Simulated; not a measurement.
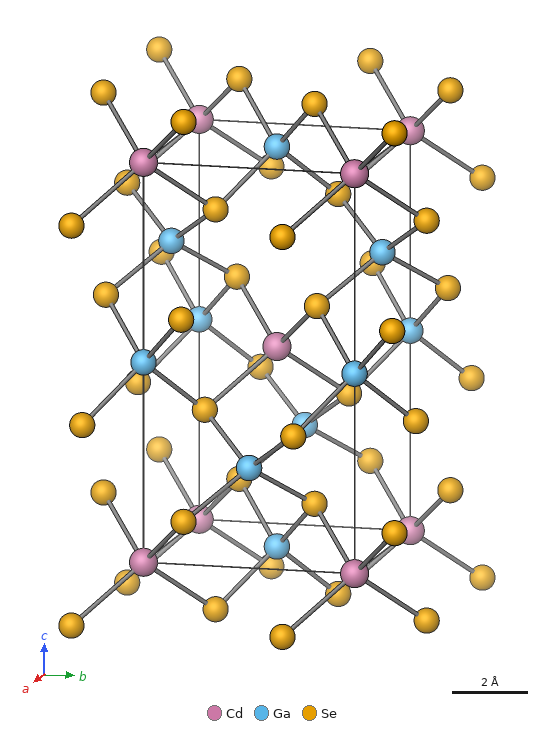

A ball-and-stick picture of a crystal structure, seen slightly off an axis. Thin lines show the conventional unit cell, with boundary atoms drawn in all their periodic places. The bonded neighbours beyond the faces are included.

CdGa2Se4, space group I-4 (No. 82), a = 5.868 Å, b = 5.868 Å, c = 10.979 Å, α = 90.00°, β = 90.00°, γ = 90.00°. Source of the structure: a structure as deposited in the Crystallography Open Database. Earlier steps of the study may have refined or changed the cell and positions. It was the input of a calculation with the program.

This one geometry was computed with an electronic-structure code (DFT, plane waves, PAW) at three levels of theory: PBEsol, PBE and r2SCAN.

> Which level gives the highest pressure at this volume, and what does that say about its equilibrium volume?

Highest: PBE (0.0 GPa), which points to the largest equilibrium volume. Lowest, with the smallest volume: PBEsol (-2.6 GPa). Levels within 0.5 GPa of each other can't be told apart.

> How does the band gap change with the level of theory?

PBEsol: a gap of 1.24 eV, direct; PBE: a gap of 1.34 eV, direct; r2SCAN: a gap of 1.80 eV, direct.

> Collect the results in a table.

| level | cutoff (eV) | k-mesh of the run's cell | gap (eV) | pressure (GPa) |
| --- | --- | --- | --- | --- |
| PBEsol | 420 | 8×8×8 | 1.24 | -2.6 |
| PBE | 420 | 8×8×8 | 1.34 | 0.0 |
| r2SCAN | 500 | 8×8×8 | 1.80 | -2.0 |

Gaps are taken on the k-mesh, the band path or extra points of each run.

Wall time of the runs with 7 atoms in the input: PBEsol single point, 5.9 min; PBE single point, 6.1 min; r2SCAN single point, 9.2 min. They ran on 2 threads of Arm Neoverse V1. Launch command: `dft run input.yaml --threads 2 --pin off --max-ram 5120MiB --backend cpu --events-out ev --progress --plain --runs-dir out`. This isn't a like-for-like benchmark. The hosts were shared, and the program was a development build.
